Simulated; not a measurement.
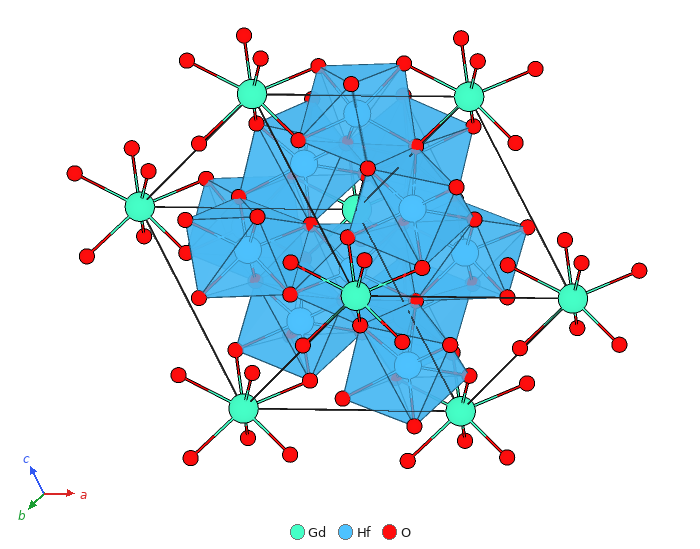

The image is a polyhedral drawing of a crystal, viewed from a general direction. The lines enclose the simulation cell; boundary atoms appear with their images. Some neighbours outside the box are added.

Give a description of the structure.

- The formula is GdHf₇O₁₆.
- There is no symmetry operation other than the lattice translations (P1).
- Cell content: 1 Gd, 7 Hf, 16 O, that is 1 formula unit.
- Gd is coordinated by seven O. Each Hf has seven O. Some metal-metal contacts may not be counted.
- The bonds build a three-dimensional framework.

Its origin is a structure listed in the Materials Project, repeated into a supercell with a point defect put in. The atoms were relaxed in a fixed cell with DFT PBE, scalar-relativistic, plane waves, PAW.

The PBE relaxation behind this (24 atoms in its input) needed 63 s of wall time on 8 threads of Arm Neoverse V2, with a peak memory of 2.2 GiB. The host was shared with other jobs. The program was a development build.
